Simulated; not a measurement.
# Run report: BaTiO3, single-point calculation (part 1 of 2)

- system: BaTiO3 (5 atoms in the cell)
- method: DFT PBE+U, scalar-relativistic, plane waves, PAW, Ueff = 4 eV on Ti d, spin-polarised

The structure derives from an entry of the Crystallography Open Database. It belongs to a series of runs on one base structure; here: volume fm: 1.06 V/V0. Figures and captions count atoms from 1; the log counts them from 0 in places.

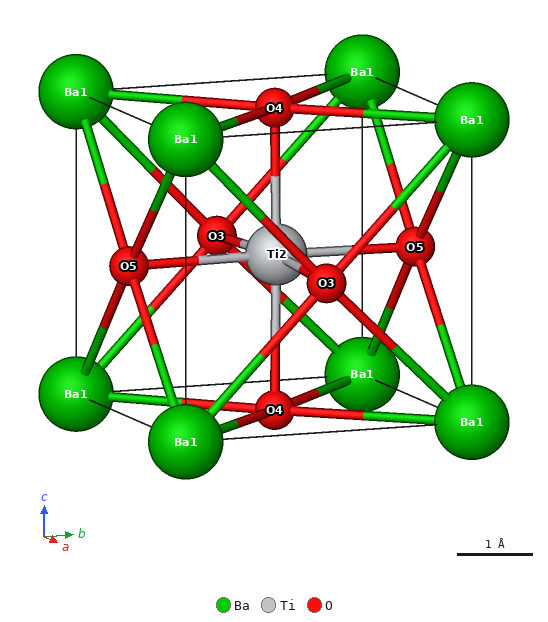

**Figure 1.** The structure (ball-and-stick view of the cell of the calculation, seen slightly off an axis; atoms are numbered from 1 in the order of the input). An atom can appear more than once, as a periodic image.

**Key numbers**

```csv
quantity,value
outcome,converged
space group (tolerance 0.01 Å),Amm2 (38)
electrons treated,40
free energy,−10156.0641 eV
Fermi energy,10.714 eV
gap on the k-point mesh,2.15 eV
net moment of the cell,0.00 μB
integrated absolute moment,0.00 μB
pressure,−5.79 GPa
largest force (length of the vector),0.232 eV/Å
hardware,"1 thread of Intel Xeon (Granite Rapids), 32 GiB of memory available, shared host"
wall time,79 s
peak memory,1.2 GiB
```

**Notes**

The electronic state found may not be the lowest one. The program warns: starting moments were lost or changed. The cell is under a tension of 5.8 GPa at this level, so it is not at its volume of zero pressure.

**Input**
```yaml
crystal:
  lattice:
    - [4.0622394458, 0.0, 0.0]
    - [0.0, 2.8926925579, 2.90161417]
    - [0.0, -2.8926925579, 2.90161417]
  atoms:
    - { symbol: Ba, position: [0.0, 0.0, 0.0] }
    - { symbol: Ti, position: [0.5, 0.5079, 0.5079], spin: 2.5 }
    - { symbol: O, position: [0.0, 0.4921, 0.4921] }
    - { symbol: O, position: [0.5, 0.50251, 0.99371] }
    - { symbol: O, position: [0.5, 0.99371, 0.50251] }
basis:
  ecutwfc: 420
kpoints:
  mp_grid: { grid: [8, 8, 8] }
hamiltonian:
  xc: pbe
  hubbard: { sites: [{ species: Ti, l: d, u_eff: 4.0 }] }
scf:
  occupations: { method: gaussian, width: 0.02 }
output:
  forces: true
  stress: true
  eigenvalues: true
  populations: true
  write_density: true
  write_potential: true
  elf: true
  volumetric_format: npy
magnetization:
  spin_polarized: true
```

Command:
```bash
dft run input.yaml --threads 1 --pin off --max-ram 2560MiB --backend cpu --events-out ev --progress --plain --runs-dir out
```

**Log**
```
Warning: where an SCF of this run starts from atoms to list the orders of its open shells, Ti (site 1, from 0) starts with 2.00 μB on its 3d shell, in the place of the 2.50 μB that the deck gives it: its open shells can hold no more by Hund's first rule. To start from spheres of the given moment, type scf.initial_density.shell_occupations: []
Ba: projections on atomic orbitals take those of the free atom [Kr 4d10] 5s2 5p6 6s2, of charge +0.00 (hamiltonian.pseudopotentials.projection_atoms); the dataset's partial waves leave at most 9.7e-6 of an orbital's norm unspanned inside its sphere
Ti: projections on atomic orbitals take those of the free atom [Ne] 3s2 3p6 3d2 4s2, of charge +0.00 (hamiltonian.pseudopotentials.projection_atoms); the dataset's partial waves leave at most 4.1e-7 of an orbital's norm unspanned inside its sphere
O: projections on atomic orbitals take those of the free atom [He] 2s2 2p4, of charge +0.00 (hamiltonian.pseudopotentials.projection_atoms); the dataset's partial waves leave at most 1.9e-8 of an orbital's norm unspanned inside its sphere
Engine: dft, x86_64-unknown-linux-gnu
Pseudopotentials: kind: paw
Pseudopotential: Ba, paw, valence charge 10, recommended cutoff 420 eV (normal), Ba.paw
Pseudopotential: Ti, paw, valence charge 12, recommended cutoff 420 eV (normal), Ti.paw
Pseudopotential: O, paw, valence charge 6, recommended cutoff 420 eV (normal), O.paw
Functional definition: PBE
  parameter kappa = 0.804
  parameter beta = 0.06672455060314922
  exchange = pbe_x(kappa = kappa, mu = beta*pi^2/3)
  correlation = pbe_c(beta = beta)
Crystal: 5 atoms, lattice volume = 68.193 Å³
Basis set: ecut = 420 eV, 1357 PW (Γ), exchange–correlation on 60×60×60 points (8 copies of the dense FFT grid, shifted against one another)
Bands: 27, of which v1, the nominal top of the filled ones, is band 20 counted from 1 (19 counted from 0)
Symmetry: 4 space group operations
Space group: Amm2 (ITA 38), of the structure as read, at distance tolerance 4.1e-5 Å
Magnetic group: BNS 38.187 (UNI 285), of the structure as read, at distance tolerance 4.1e-5 Å
k-points: 105 of 512 (time reversal used)
Non-local potential: Ba, projectors of the file, l = 0: 3, l = 1: 2, l = 2: 2, l = 3: 2
Non-local potential: Ti, projectors of the file, l = 0: 3, l = 1: 2, l = 2: 3, l = 3: 1
Non-local potential: O, projectors of the file, l = 0: 2, l = 1: 2, l = 2: 1
PAW form: soft (Blöchl's): semilocal exchange-correlation on the pseudo side does not see the compensation charge
PAW one-centre angular grid: Ba, 194 points (default); XC on 64 Gauss nodes
PAW one-centre angular grid: Ti, 590 points (default); XC on 64 Gauss nodes
PAW one-centre angular grid: O, 110 points (default); XC on 64 Gauss nodes
Initial density: superposition of atomic densities (chi_scale 0.1, normalization cell, long waves kept (reshape's long-wave potential 0.00 eV rms))
Starting moments: Σ|m| = 2.5 μB on 1 of 5 sites
Initial wavefunctions: pseudopotential atomic-orbital guess
Functional: x = pbe(κ = 0.804, μ = 0.2195149727645171), c = pbe(β = 0.06672455060314922)
SCF iter   1: F=—  HF=-10155.014042 eV  |F-HF|=—  |Δ(HF+E_count)|=         —  Δρ=9.26e-2 (↑9.26e-2 ↓5.91e-2)  dr2=2.96e0  dr2_m=3.29e0  M=0.000 μB ∫|m|=0.920 μB  β_m=0.30  ethr=3.10e-3  ⟨swp⟩=8.9  Hψ=32631  notcnv=0
preconditioner: auto → Resta (q_TF=auto, 2.496 Å⁻¹)  ε∞=5.0  [insulator: Δε(μ)=1.586 eV  Ē_g=12.242 eV  σ=0.020 eV  W_gap=1.00  n_scr=18 (ndim 8)  ℏωp=24.6 eV  f_vac=0.000  D(μ)=0.00/eV (n_scr^D=0)  ε∞_Penn≈5.0]
spin=Collinear: Resta preconditioning applied to the charge; magnetization (m = ρ↑ − ρ↓) channel mixes plain (no charge-response kernel on spin).
SCF iter   2: F=—  HF=-10155.368044 eV  |F-HF|=—  |Δ(HF+E_count)|=   3.54e-1  Δρ=6.24e-2 (↑6.24e-2 ↓4.56e-2)  dr2=1.30e0  dr2_m=1.65e0  M=0.000 μB ∫|m|=0.876 μB  β_m=0.30  ethr=3.10e-3  ⟨swp⟩=2.9  Hψ=10296  notcnv=0  defer=450
SCF iter   3: F=—  HF=-10155.538577 eV  |F-HF|=—  |Δ(HF+E_count)|=   1.71e-1  Δρ=4.10e-2 (↑2.95e-2 ↓4.10e-2)  dr2=2.09e-1  dr2_m=7.40e-1  M=0.000 μB ∫|m|=0.954 μB  β_m=0.30  ethr=3.10e-3  ⟨swp⟩=3.5  Hψ=13730  notcnv=0  defer=567
SCF iter   4: F=—  HF=-10155.877168 eV  |F-HF|=—  |Δ(HF+E_count)|=   3.39e-1  Δρ=4.27e-2 (↑4.27e-2 ↓2.11e-2)  dr2=8.43e-1  dr2_m=5.61e-1  M=0.000 μB ∫|m|=0.603 μB  β_m=0.30  ethr=5.22e-4  ⟨swp⟩=3.2  Hψ=12879  notcnv=0  defer=565
SCF iter   5: F=—  HF=-10155.850005 eV  |F-HF|=—  |Δ(HF+E_count)|=   2.72e-2  Δρ=2.16e-2 (↑1.94e-2 ↓2.16e-2)  dr2=1.61e-2  dr2_m=2.59e-1  M=0.000 μB ∫|m|=0.623 μB  β_m=0.30  ethr=5.22e-4  ⟨swp⟩=3.6  Hψ=12465  notcnv=0  defer=558
SCF iter   6: F=—  HF=-10155.927565 eV  |F-HF|=—  |Δ(HF+E_count)|=   7.76e-2  Δρ=1.68e-2 (↑1.46e-2 ↓1.68e-2)  dr2=8.41e-3  dr2_m=1.53e-1  M=0.000 μB ∫|m|=0.538 μB  β_m=0.30  ethr=4.03e-5  ⟨swp⟩=2.6  Hψ=11154  notcnv=0  defer=543
SCF iter   7: F=—  HF=-10155.974608 eV  |F-HF|=—  |Δ(HF+E_count)|=   4.70e-2  Δρ=1.40e-2 (↑1.40e-2 ↓1.14e-2)  dr2=6.62e-3  dr2_m=1.00e-1  M=0.000 μB ∫|m|=0.441 μB  β_m=0.30  ethr=2.10e-5  ⟨swp⟩=3.0  Hψ=10277  notcnv=0  defer=542
Mixer restart at iter 7: flushing history
spin-set hold released at iteration 7 (site moments contracting): the magnetisation degrees of freedom join the quasi-Newton model from the next iteration; the mixer history was flushed
SCF iter   8: F=—  HF=-10156.003649 eV  |F-HF|=—  |Δ(HF+E_count)|=   2.90e-2  Δρ=1.02e-2 (↑1.02e-2 ↓9.66e-3)  dr2=6.71e-4  dr2_m=6.17e-2  M=0.000 μB ∫|m|=0.379 μB  β_m=0.65  ethr=1.65e-5  ⟨swp⟩=2.5  Hψ=8584  notcnv=0  defer=529
SCF iter   9: F=—  HF=-10156.063853 eV  |F-HF|=—  |Δ(HF+E_count)|=   6.02e-2  Δρ=5.92e-3 (↑5.92e-3 ↓7.31e-4)  dr2=2.82e-2  dr2_m=4.72e-3  M=0.000 μB ∫|m|=0.129 μB  β_m=0.56  ethr=1.68e-6  ⟨swp⟩=3.3  Hψ=13358  notcnv=0  defer=532
SCF iter  10: F=—  HF=-10156.062407 eV  |F-HF|=—  |Δ(HF+E_count)|=   1.45e-3  Δρ=2.00e-3 (↑1.55e-3 ↓2.00e-3)  dr2=2.77e-4  dr2_m=1.93e-3  M=0.000 μB ∫|m|=0.076 μB  β_m=0.78  ethr=1.68e-6  ⟨swp⟩=2.9  Hψ=12333  notcnv=0  defer=522
SCF iter  11: F=—  HF=-10156.064119 eV  |F-HF|=—  |Δ(HF+E_count)|=   1.71e-3  Δρ=4.00e-4 (↑4.00e-4 ↓2.87e-4)  dr2=1.40e-4  dr2_m=4.38e-5  M=0.000 μB ∫|m|=0.004 μB  β_m=0.85  ethr=6.93e-7  ⟨swp⟩=3.0  Hψ=11602  notcnv=0  defer=522
SCF iter  12: F=—  HF=-10156.064120 eV  |F-HF|=—  |Δ(HF+E_count)|=   1.06e-6  Δρ=4.92e-5 (↑4.58e-5 ↓4.92e-5)  dr2=1.75e-6  dr2_m=1.08e-6  M=0.000 μB ∫|m|=0.001 μB  β_m=0.92  ethr=3.49e-7  ⟨swp⟩=1.7  Hψ=6789  notcnv=0  defer=522
SCF iter  13: F=—  HF=-10156.064121 eV  |F-HF|=—  |Δ(HF+E_count)|=   9.34e-7  Δρ=2.37e-5 (↑2.37e-5 ↓1.91e-5)  dr2=9.62e-7  dr2_m=2.46e-8  M=0.000 μB ∫|m|=0.000 μB  β_m=0.76  ethr=4.38e-9  ⟨swp⟩=2.0  Hψ=9691  notcnv=0  defer=522
SCF iter  14: F=—  HF=-10156.064121 eV  |F-HF|=—  |Δ(HF+E_count)|=   1.83e-7  Δρ=7.76e-6 (↑7.76e-6 ↓5.78e-6)  dr2=1.06e-7  dr2_m=5.12e-9  M=0.000 μB ∫|m|=0.000 μB  β_m=0.70  ethr=2.41e-9  ⟨swp⟩=2.0  Hψ=8060  notcnv=0  defer=522
iter 15 did not close the SCF: its close was put off for a magnetic moment that had not settled (scf_convergence_deferred on its scf_iter line)
SCF iter  15: F=-10156.064121 eV  HF=-10156.064121 eV  |F-HF|=3.51e-9  |Δ(HF+E_count)|=   1.03e-8  Δρ=2.72e-6 (↑2.72e-6 ↓1.59e-6)  dr2=8.30e-9  dr2_m=1.57e-9  M=0.000 μB ∫|m|=0.000 μB  β_m=0.82  ethr=2.50e-10  ⟨swp⟩=15.0  Hψ=42577  notcnv=0
SCF iter  16: F=-10156.064121 eV  HF=-10156.064121 eV  |F-HF|=8.88e-10  |Δ(HF+E_count)|=   2.65e-9  Δρ=7.34e-7 (↑7.34e-7 ↓5.10e-7)  dr2=1.17e-9  dr2_m=3.17e-11  M=0.000 μB ∫|m|=0.000 μB  ethr=2.08e-11  ⟨swp⟩=4.8  Hψ=29497  notcnv=0
SCF 1 converged in 16 iterations: F = -10156.064121 eV  dr2 = 1.17e-9
  greatest PAW one-centre occupation: 0.999 electrons in one spin orbital (limit 2), on the Ti atom at site 1 (counted from 0), in its partial waves of l = 0
Symmetry: 1 space group operations
k-points: 260 of 512 (time reversal used)
Starting moments: Σ|m| = 2 μB on 1 of 5 sites
```
